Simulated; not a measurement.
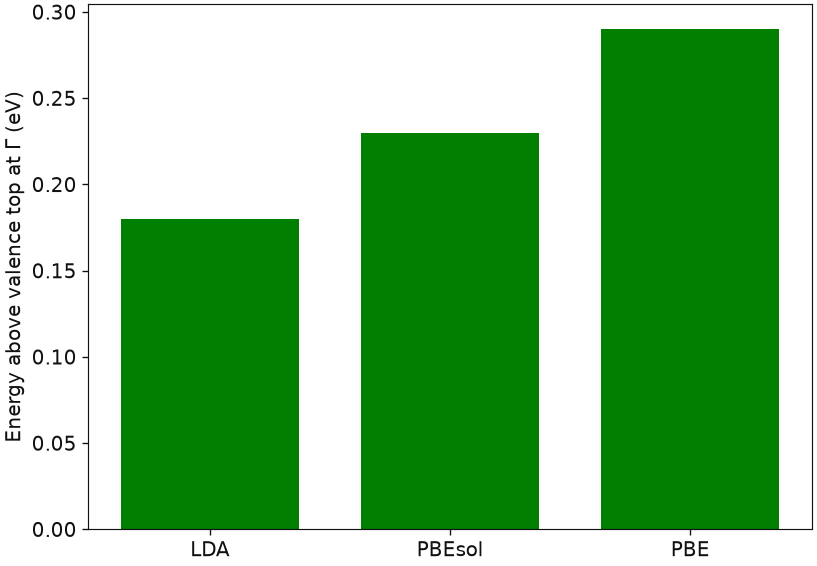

Lowest conduction level at Γ, counted from the valence-band top at Γ, by several methods on one cell of ZnCu₂SnS₄, space group I-4 (No. 82), 8 atoms in the primitive cell; a = 5.434 Å, c = 10.850 Å (tetragonal axes). All runs are without spin-orbit coupling and carry no moments.

| method | program | Γ (eV) |
| --- | --- | --- |
| LDA | unnamed code | 0.18 |
| PBEsol | unnamed code | 0.23 |
| PBE | unnamed code | 0.29 |

Question: Estimate the r2SCAN values. It was run as: r2SCAN, built-in PAW, 7×7×7 k mesh, 500 eV cutoff, Fermi-Dirac smearing of 0.05 eV.

Answer: A meta-GGA of this kind opens the gap over the LDA and GGA values shown, the highest of which is 0.29 eV (PBE) at Γ. r2SCAN gives 0.60 eV at Γ, which is +0.31 eV from PBE at Γ.

Question: How do the methods rank at Γ?

Answer: From low to high: LDA 0.18, PBEsol 0.23, PBE 0.29, r2SCAN 0.60 eV.

Settings. LDA: built-in PAW, 7×7×7 k mesh, 420 eV cutoff, Fermi-Dirac smearing of 0.05 eV. PBEsol: built-in PAW, 7×7×7 k mesh, 420 eV cutoff, Fermi-Dirac smearing of 0.05 eV. PBE: built-in PAW, 7×7×7 k mesh, 420 eV cutoff, Fermi-Dirac smearing of 0.05 eV.

Spin-orbit coupling is left out, which matters for Sn. LDA, GGA and most meta-GGA functionals understate gaps. LDA, PBEsol and r2SCAN: the PAW data sets were made with another functional.

Wall times with 8 atoms in the input: PBE single point, 12 s; PBEsol single point, 19 s; LDA band structure, 53 s; r2SCAN band structure, 68 s. They ran on 4 threads of various Arm Neoverse and Intel Xeon processors. This isn't a like-for-like benchmark. The hosts were shared with other jobs. The program was a development build.
